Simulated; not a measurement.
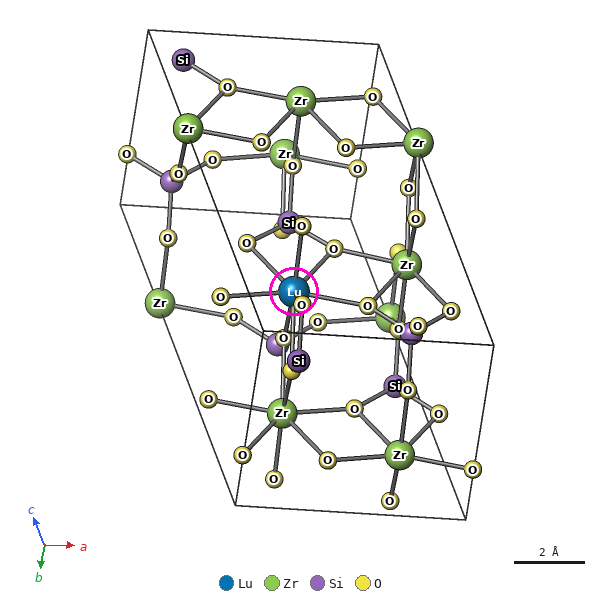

An orthographic ball-and-stick view of the structure, from a general direction. Atoms at the boundary of the supercell (the box) are drawn once for each face, edge or corner they touch. The host is ZrSiO4, in a cell of 36 sites, and the cell is neutral. A ring marks the defect's site.

Question: How does this supercell depart from the perfect host?

Answer: Lutetium on a zirconium site (a substitutional impurity). It is bonded to eight O at about 2.2 to 2.4 Å. Some metal-metal contacts may not be counted.

The atoms were relaxed in the host's cell with DFT PBE, scalar-relativistic, plane waves, PAW.

Run time: the PBE relaxation behind this (36 atoms in its input) needed 66 s (wall time) on 8 threads of Arm Neoverse V1, with a peak memory of 2.3 GiB. The machine was shared, and the program was a development build.
